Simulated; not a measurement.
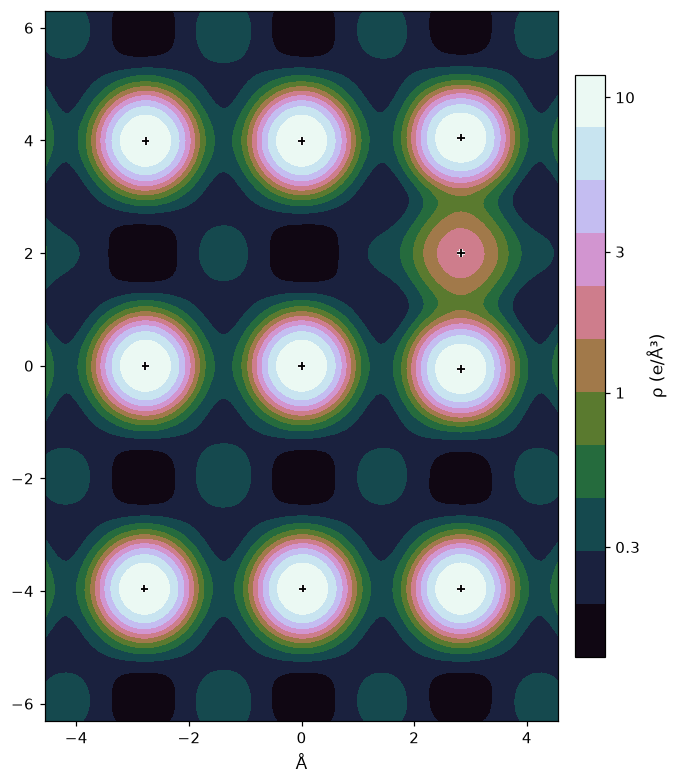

The valence charge density (pseudo) on a plane through atoms (crosses mark nuclei in the plane).

Level of theory: DFT PBE, scalar-relativistic, plane waves, PAW.

Candidates:
A. Pt₂₇C (cell with a defect), a = 8.42 Å, b = 8.42 Å, c = 8.42 Å, α = 60.00°, β = 60.00°, γ = 60.00°. 
B. BN, a = 2.51 Å, b = 2.51 Å, c = 8.34 Å, α = 90.00°, β = 90.00°, γ = 120.00°. Space group P6₃/mmc; a cell that goes back to a database of computed crystals (as listed there, or changed since), not necessarily the ambient phase.
C. Si, a = 5.47 Å, b = 5.47 Å, c = 5.47 Å, α = 90.00°, β = 90.00°, γ = 90.00°. Space group Fd-3m; a cell that goes back to a database of computed crystals (as listed there, or changed since), not necessarily the ambient phase.

Q: Which system is this?

A: Candidate A: Pt₂₇C on the (11̄0) plane of the calculation cell, which holds Pt and C. Pt–C (2.05 Å): the density is about 1 e/Å³ at the midpoint, with its minimum of 0.9 e/Å³ about 1.2 Å from Pt. Pt–Pt (2.77 Å): ρ at the midpoint is about 0.37 e/Å³.

Cost: 3 timed runs behind this (inputs of 4 to 28 atoms) needed 0.58 to 98 s of wall time each, on 4 threads of various Arm Neoverse and Intel Xeon processors. The hosts were shared, and the program was a development build.
